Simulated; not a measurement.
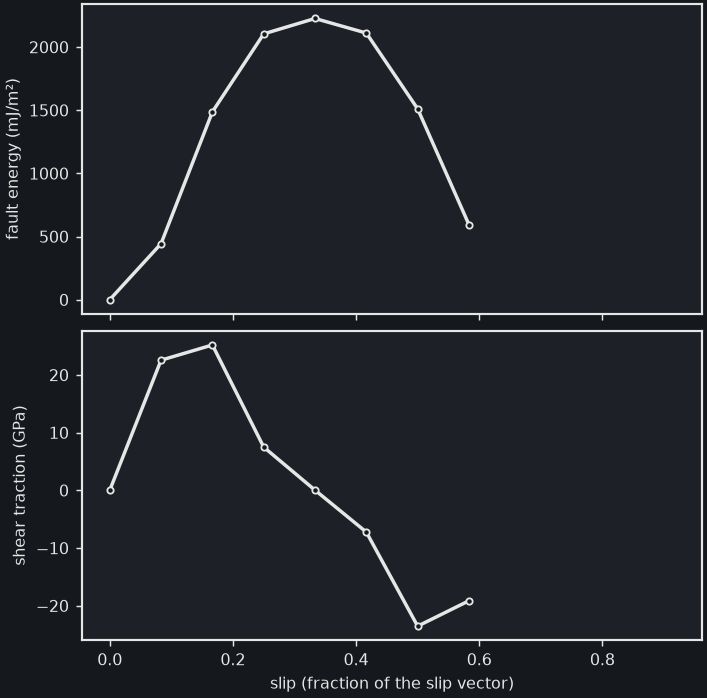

The picture above shows the fault energy and shear traction against slip for Rh, space group Fm-3m (No. 225).

Starting cell:
```
CELL_PARAMETERS angstrom
1.90155 -1.90155 0.00000
1.90155 0.00000 -1.90155
7.60620 7.60620 7.60620
ATOMIC_POSITIONS crystal
Rh 0.66667 0.66667 0.08332
Rh 0.00000 0.00000 0.91665
Rh 0.33333 0.33333 0.24998
Rh 0.66667 0.66667 0.58332
Rh 0.00000 0.00000 0.41665
Rh 0.33333 0.33333 0.74998
```

Computed with an electronic-structure code: rigid slide of a crystal across a plane by tilting cell vector c, one fault a cell, unrelaxed, by plane-wave density functional theory with PAW datasets, free energies less that of the undisturbed cell; scalar-relativistic. Level: PBE, no spin polarisation.

wave cutoff 420 eV; k mesh 20×20×4; occupations Gaussian; smearing width 0.15 eV; k shift (0, 0, 0) (mesh steps); start as given; height of the cut 0 (fraction of cell vector c); slip vector (1, 1) (multiples of cell vectors a and b).

The points at slip 0.6667, 0.7500, 0.8333 and 0.9167 are left out of the plot. What values does the calculation give there?

| slip (fraction of the slip vector) | fault energy (mJ/m²) | shear traction (GPa) |
| --- | --- | --- |
| 0.6667 | 220.2 | 0.04 |
| 0.7500 | 430.8 | 7.35 |
| 0.8333 | 564.3 | −2.01 |
| 0.9167 | 282.1 | −10.67 |

Limits of the calculation: reference crystal is not relaxed.

Run times: 12 of the runs behind this (PBE single point; inputs of 6 atoms) needed 25 to 73 s of wall time each (median 46 s), on 2 threads of Arm Neoverse V2. Launch command: `dft run input.yaml --threads 2 --pin off --max-ram 5120MiB --backend cpu --events-out ev --progress --plain --runs-dir out`. The hosts were shared, so the times are rough. The program was a development build.
